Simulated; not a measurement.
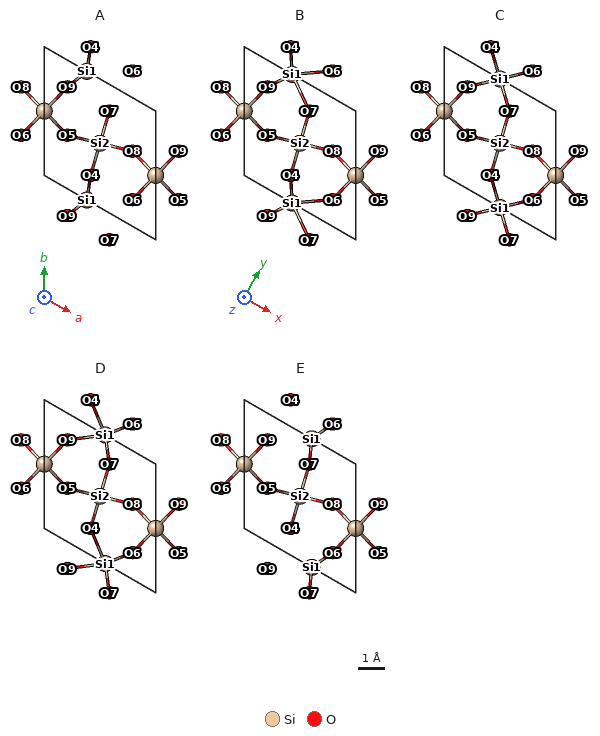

Frames of a one-coordinate scan of a crystal of SiO$_{2}$ (P6_222). A ball-and-stick model of the cell of the calculation, seen along the c axis.

Method: DFT PBE, scalar-relativistic, plane waves, PAW. Settings: plane-wave cutoff 420 eV; k-point mesh 6 × 6 × 4; occupations gaussian; smearing width 0.05 eV; no spin polarisation. Energies (free energies at the smearing named) are counted from the relaxed crystal.

> What is being scanned?

A Si atom (one in each cell of 9 atoms) is moved along Cartesian [1 0 0], all else fixed. In the frames the displacement is −0.60 Å (A), −0.36 Å (B), 0.00 Å (C), 0.24 Å (D), 0.54 Å (E). Their energies are 6.36 eV/cell, 2.57 eV/cell, 0.00 eV/cell, 1.18 eV/cell, 5.35 eV/cell.

Time and hardware: 10 of the runs behind this (PBE single point; inputs of 9 atoms) needed 5.2 to 14 s of wall time each (median 9.3 s), on 2 threads of Arm Neoverse V1. The hosts were shared, and the program was a development build.
